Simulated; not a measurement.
InSe: band-structure calculation (part 2 of 2)

Continued. System: InSe (P6₃/mmc, 8 atoms in the cell). Method: DFT, PBE, plane waves, PAW, no spin polarisation; cutoff 420 eV, 12×12×2 k-mesh, Fermi–Dirac smearing of 0.02 eV. The structure derives from an entry of the Crystallography Open Database. The geometry comes from this level: r2scan-rvv10.

Geometry of the input (Å; fractional positions):
```
4.0181  0.0000  0.0000
-2.0091  3.4798  0.0000
0.0000  0.0000  16.9256
In 0.3333  0.6667  0.1677
In 0.6667  0.3333  0.6677
In 0.3333  0.6667  0.3323
In 0.6667  0.3333  0.8323
Se 0.3333  0.6667  0.5928
Se 0.6667  0.3333  0.0928
Se 0.3333  0.6667  0.9072
Se 0.6667  0.3333  0.4072
```

**File rho_z.tsv, continued**
```
4.936637	2.171581e-1
5.077684	3.354500e-1
5.218731	4.991239e-1
5.359778	6.797030e-1
5.500824	8.260530e-1
5.641871	8.862008e-1
5.782918	8.416416e-1
5.923965	7.236742e-1
6.065012	5.891992e-1
6.206058	4.964889e-1
6.347105	4.984341e-1
6.488152	6.454525e-1
6.629199	9.574312e-1
6.770245	1.310510e0
6.911292	1.429464e0
7.052339	1.187718e0
7.193386	7.843288e-1
7.334433	4.625877e-1
7.475479	2.793940e-1
7.616526	1.848338e-1
7.757573	1.310654e-1
7.898620	9.378991e-2
8.039666	6.682910e-2
8.180713	4.950096e-2
8.321760	3.966404e-2
8.462807	3.666509e-2
8.603854	3.966404e-2
8.744900	4.950096e-2
8.885947	6.682910e-2
9.026994	9.378991e-2
9.168041	1.310654e-1
9.309087	1.848338e-1
9.450134	2.793940e-1
9.591181	4.625877e-1
9.732228	7.843288e-1
9.873275	1.187718e0
10.014321	1.429464e0
10.155368	1.310510e0
10.296415	9.574312e-1
10.437462	6.454525e-1
10.578508	4.984341e-1
10.719555	4.964889e-1
10.860602	5.891992e-1
11.001649	7.236742e-1
11.142696	8.416416e-1
11.283742	8.862008e-1
11.424789	8.260530e-1
11.565836	6.797030e-1
11.706883	4.991239e-1
11.847930	3.354500e-1
11.988976	2.171581e-1
12.130023	1.467249e-1
12.271070	1.100179e-1
12.412117	9.144688e-2
12.553163	8.261320e-2
12.694210	8.000424e-2
12.835257	8.261320e-2
12.976304	9.144688e-2
13.117351	1.100179e-1
13.258397	1.467249e-1
13.399444	2.171581e-1
13.540491	3.354500e-1
13.681538	4.991239e-1
13.822584	6.797030e-1
13.963631	8.260530e-1
14.104678	8.862008e-1
14.245725	8.416416e-1
14.386772	7.236742e-1
14.527818	5.891992e-1
14.668865	4.964889e-1
14.809912	4.984341e-1
14.950959	6.454525e-1
15.092005	9.574312e-1
15.233052	1.310510e0
15.374099	1.429464e0
15.515146	1.187718e0
15.656193	7.843288e-1
15.797239	4.625877e-1
15.938286	2.793940e-1
16.079333	1.848338e-1
16.220380	1.310654e-1
16.361426	9.378991e-2
16.502473	6.682910e-2
16.643520	4.950096e-2
16.784567	3.966404e-2
```

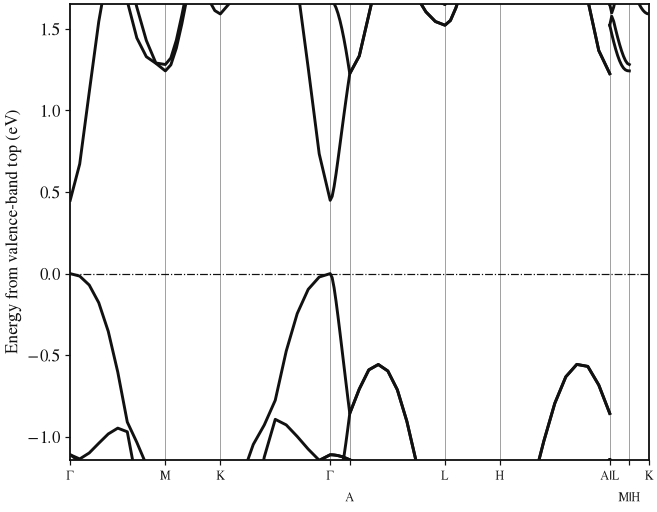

**Figure 1.** Band structure along Γ–M–K–Γ–A–L–H–A|L–M|H–K, with energies from the valence-band top. There is a gap of 0.45 eV on this path, direct, at Γ.

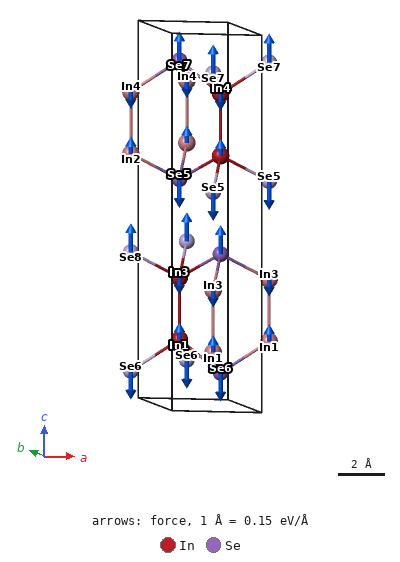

**Figure 2.** Forces on the atoms as blue arrows (ball-and-stick view of the cell of the calculation, seen slightly off an axis; neighbours outside the cell are drawn fainter; atoms are numbered from 1 in the order of the input). The largest act on all 4 Se atoms (0.20 eV/Å); all 4 In atoms (0.12 eV/Å). The geometry is not a stationary point of this energy.

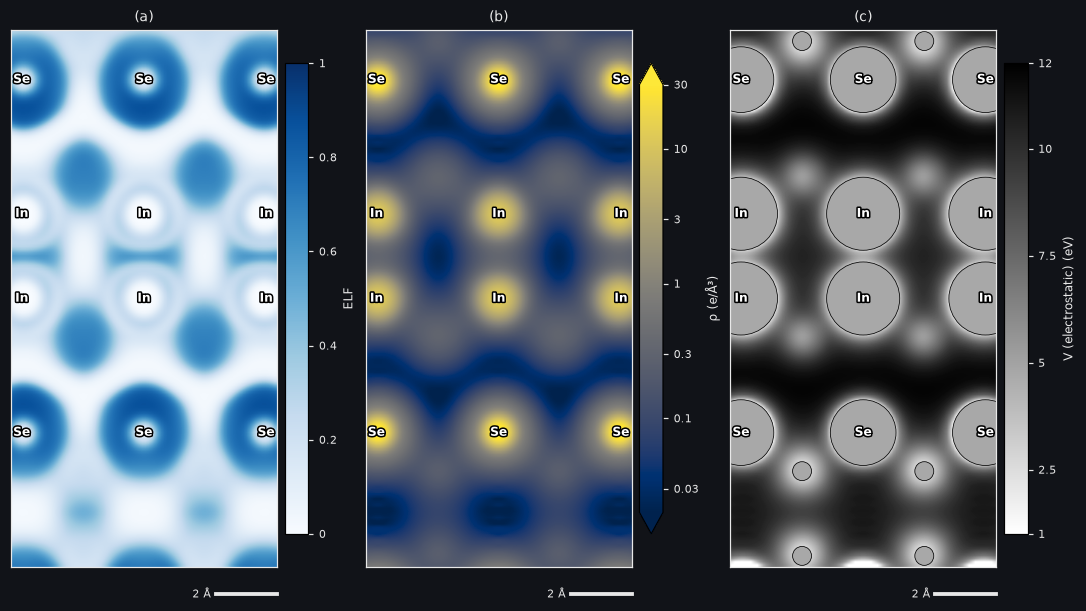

**Figure 3.** (a) electron localisation function; (b) valence electron density; (c) electrostatic potential (local pseudopotential plus Hartree) felt by an electron on the (100) plane of the conventional cell. Grey discs, where drawn, cover atomic cores. The section cuts through In and Se sites. In–In (2.79 Å): ρ is about 0.34 e/Å³ halfway; the ELF is about 0.55 at the midpoint. Away from the nuclei the density in this plane falls to 0.01 e/Å³ at its lowest. Outside the cores the potential energy rises away from the atoms and is highest about 2.1 Å from the nearest atoms; outside the discs it spans about 10 eV, and its zero is arbitrary. Core electrons are frozen (PAW), so the fields are smoothed inside the atomic spheres.

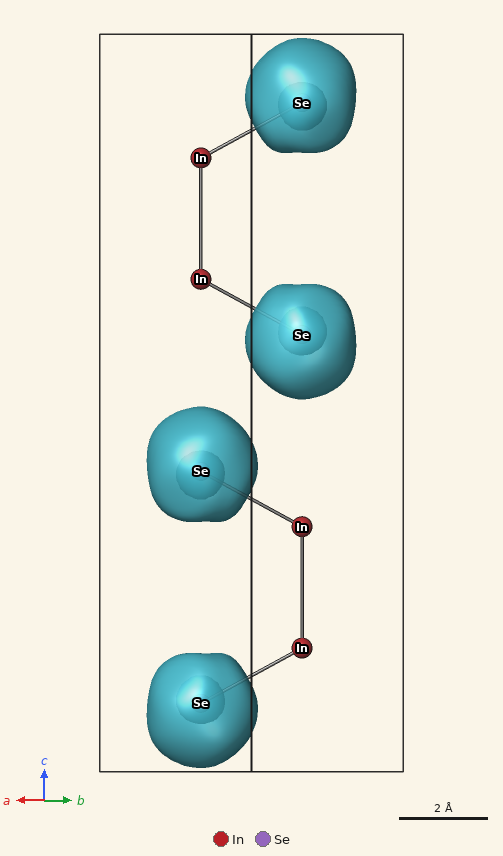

**Figure 4.** Isosurface of the electron localisation function at 0.65 (cyan), seen along [110]. Only the valence region is drawn (cores and ρ < 0.01 e/Å³ removed). Sticks mark near contacts. The outline is the cell set on symmetry axes. Values along the shortest contacts: In–Se (2.64 Å): the ELF is about 0.50 at the midpoint. In–In (2.79 Å): the ELF is about 0.55 at the midpoint.

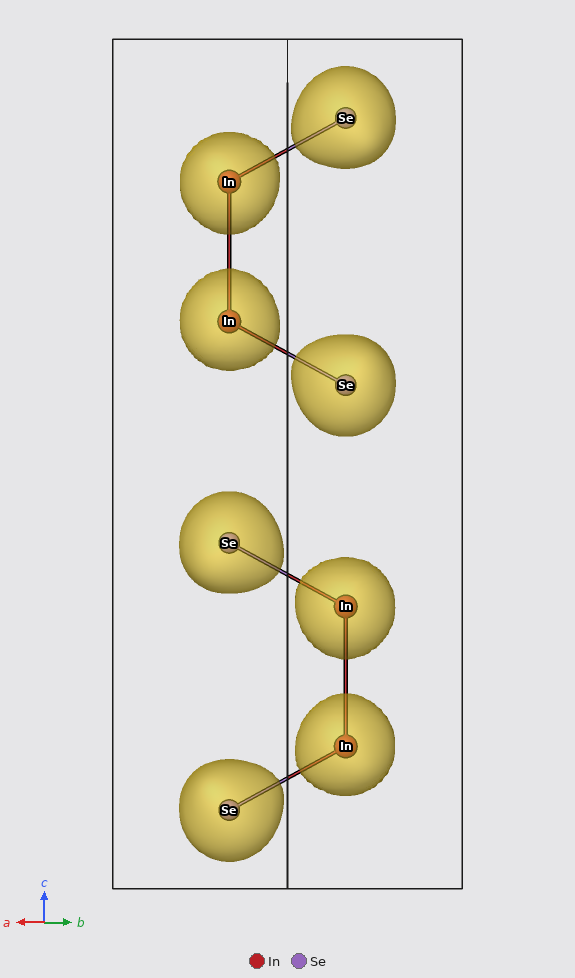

**Figure 5.** Isosurface of the valence electron density at 0.5 e/Å³ (yellow), seen along [110]. Sticks mark near contacts. The outline is the cell set on symmetry axes. At this value the density breaks into separate islands; it holds about 80 % of the electrons treated as valence (semicore included). It is pinched off along the In–Se (2.64 Å) and In–In (2.79 Å) contacts. On the grid the lowest density along these lines, outside the cores, is 0.39 e/Å³ (In–Se, 2.64 Å) and 0.34 e/Å³ (In–In, 2.79 Å).

**Results in brief**

| quantity | value |
| --- | --- |
| outcome | converged |
| space group (tolerance 0.01 Å) | P6₃/mmc (194) |
| electrons treated | 116 |
| free energy | −44271.7725 eV |
| Fermi energy | 7.332 eV |
| band gap | 0.45 eV |
| pressure | 2.42 GPa |
| largest force (length of the vector) | 0.195 eV/Å |
| hardware | 8 threads of an x86-64 CPU, shared host |
| wall time | 5.9 s (CPU time 41 s) |
| peak memory | 1.5 GiB |
